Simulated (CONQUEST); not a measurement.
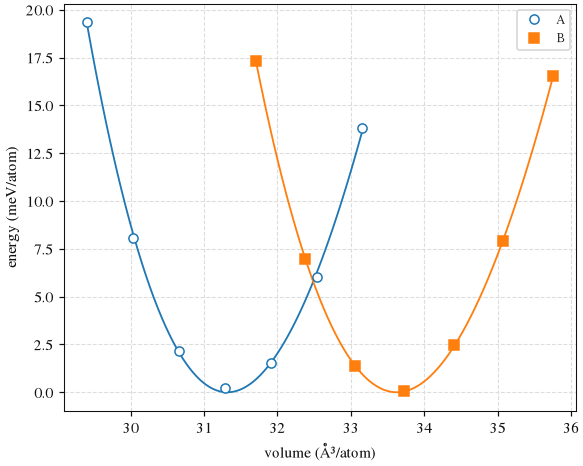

The figure compares two calculations of the energy against volume, each curve from its own zero. The first is for TePb, space group Fm-3m (No. 225).

The cell holds 4 atoms.

Computed with CONQUEST 1.3: DFT in numerical atomic orbitals with pseudopotentials, no spin polarisation; energies at scaled volumes of the given cell, shape and fractions fixed, counted from the fit's minimum, third-order Birch-Murnaghan fit. Level: PBEsol.

- k mesh: 6×6×4
- occupations: Fermi–Dirac
- smearing width: 0.05 eV
- potentials: PseudoDojo NC PBEsol
- program settings: basis DZP, grid points 48,48,64

In the second, Pb is replaced by Sn on all its sites, which gives SnTe in the same structure.

Question: Which of A and B is the second calculation, and what did the change do?

Answer: A. The equilibrium volume falls from 33.62 to 31.32 Å³/atom (−6.8 %) and the bulk modulus rises from 44.7 to 46.0 GPa (+2.9 %).

For TePb, limits of the calculation: spin-orbit coupling left out, heavy elements.

V0 and the bulk modulus come from third-order Birch–Murnaghan fits.

Cost: of two timed runs behind this (PBEsol equation of state), the shorter needed 4.2 min of wall time and the longer 6.8 min, on one thread of AMD EPYC 7R43 (Zen 3) or Intel Xeon 6975P-C (Granite Rapids). The hosts were shared with other jobs, which can slow a run.
